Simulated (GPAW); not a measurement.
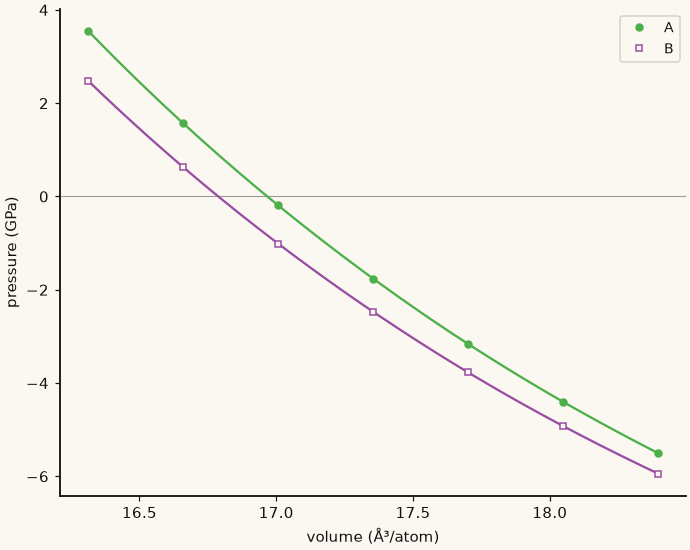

The picture above shows the pressure against volume, with one curve for each functional, for PbF₂ (space group Fm-3m). The labels are replaced by letters. In alphabetical order the cases are: PBEsol; r2SCAN.

Method: PAW DFT in plane waves, on a grid or in atomic orbitals, no spin polarisation; energies at scaled volumes of the given cell, shape and fractions fixed, counted from the fit's minimum, third-order Birch-Murnaghan fit (GPAW 26.7.0). All runs: no spin polarisation.

k mesh 8×8×8; occupations Fermi–Dirac; smearing width 0.05 eV; wave cutoff 800 eV.

**Which letter stands for which functional?**

A: r2SCAN; B: PBEsol.

Note: the fit and the printed pressures may not fully agree, or the minimum may lie near the end of the range (r2SCAN); spin-orbit coupling left out, heavy elements.

Timing: of two timed runs behind this (inputs of 3 atoms), the shorter took 3.6 min of wall time and the longer 5.4 min, on 1 to 4 threads or MPI ranks of Arm Neoverse V2 or Intel Xeon Platinum 8259CL (Skylake/Cascade Lake). The hosts were shared with other jobs, which can slow a run.
